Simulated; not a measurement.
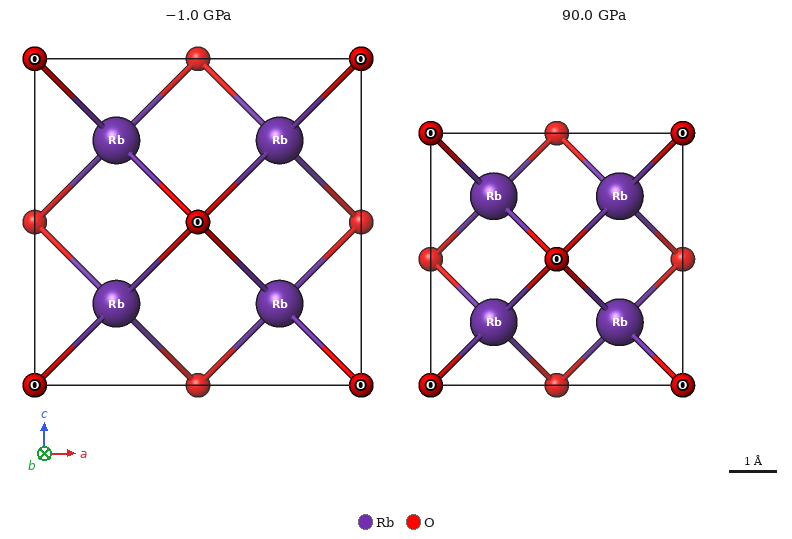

Crystalline Rb2O (set up in Fm-3m), relaxed (cell and atoms) at several target pressures. The picture shows the first and the last member. The picture is a ball-and-stick view of the conventional cell (4 times the calculation's cell), seen along the b axis. Lengths and directions refer to the drawn axes.

Computed with an electronic-structure code: DFT PBE, scalar-relativistic, plane waves, PAW. Set-up: plane-wave cutoff 420 eV; k-point mesh 8 × 8 × 8; occupations gaussian; smearing width 0.02 eV; no spin polarisation; cell and atoms relaxed; force threshold 0.008 eV/Å.

```tsv
pressure (GPa)	volume (Å³/atom)	a (Å)	band gap (eV)
−1.0	28.274	6.975	1.19
0.0	27.004	6.869	1.32
1.0	25.940	6.777	1.45
4.0	23.723	6.578	1.75
12.0	?	?	?
25.0	17.788	5.976	2.82
50.0	15.165	5.667	2.87
90.0	13.016	5.385	2.83
```

Estimate the missing row from the others, and compare with the calculation.

Murnaghan's form V = V₀(1 + B′P/B₀)^(−1/B′), with V₀ = 27.004 Å³ from the row at zero pressure, fits the other rows with B₀ = 24.4 GPa and B′ = 3.71 (largest miss 0.096 Å³). At 12.0 GPa it gives 27.004 × (1 + 3.71 × 12.0/24.4)^(−1/3.71) = 20.412 Å³ per atom. The calculation gives 20.465 Å³/atom (a = 6.262 Å). The estimate is 0.053 Å³/atom too low. For the gap a parabola through the rows 0.0, 1.0, 4.0 gives 1.89 eV, and the calculation 2.31 eV (semilocal gaps, lower than measured ones as a rule). From the first member to the last: Rb–Rb 3.487 → 2.693 Å, O–Rb 3.020 → 2.332 Å.

The whole series:

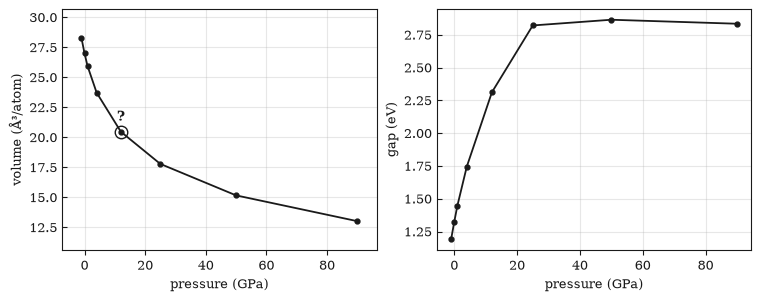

Timing: 8 of the runs behind this (inputs of 3 atoms) took 4.8 to 16 s of wall time each (median 12 s), on 1 to 4 threads of Arm Neoverse V1 (where recorded). Of these: PBE cell relaxation, 4.8 s on 4 threads. Some hosts were shared, and the program was a development build.
